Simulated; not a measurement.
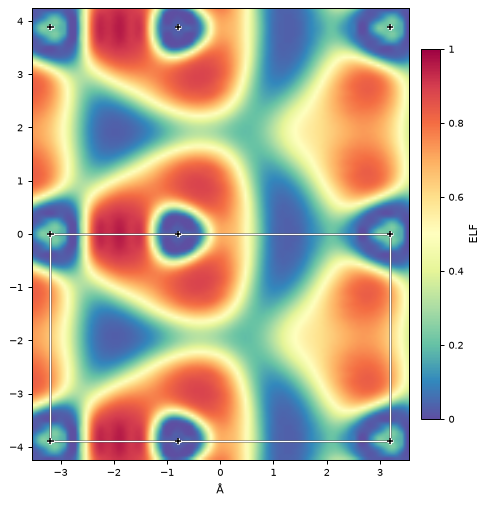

The ELF on a plane through atoms (crosses mark nuclei in the plane).

Theory: DFT PBE, scalar-relativistic, plane waves, PAW.

Candidates:
A. AlP, a = 3.89 Å, b = 3.89 Å, c = 6.38 Å, α = 90.00°, β = 90.00°, γ = 120.00°. Space group P6₃mc; a structure from a database of computed crystals, not necessarily the ambient phase.
B. ZnS, a = 3.84 Å, b = 3.84 Å, c = 6.30 Å, α = 90.00°, β = 90.00°, γ = 120.00°. Space group P6₃mc; a structure from a database of computed crystals, not necessarily the ambient phase.
C. HRh, a = 2.80 Å, b = 2.80 Å, c = 4.85 Å, α = 90.00°, β = 90.00°, γ = 120.00°. Space group P6₃/mmc; a structure from a database of computed crystals, not necessarily the ambient phase; computed without spin polarisation.

Q: Which candidate gave the map?

A: Candidate A: AlP on the (11̄0) plane of the conventional cell, which holds Al and P. Al–P (2.39 Å): the ELF peaks at about 0.95 between the atoms: localised, covalent bonding.

Run times: 3 timed runs behind this (PBE cell relaxation; inputs of 4 atoms) took 8.5 to 35 s of wall time each, on 1 to 2 threads of Arm Neoverse V1 or Arm Neoverse V2. The hosts were shared, so the times are rough. The program was a development build.
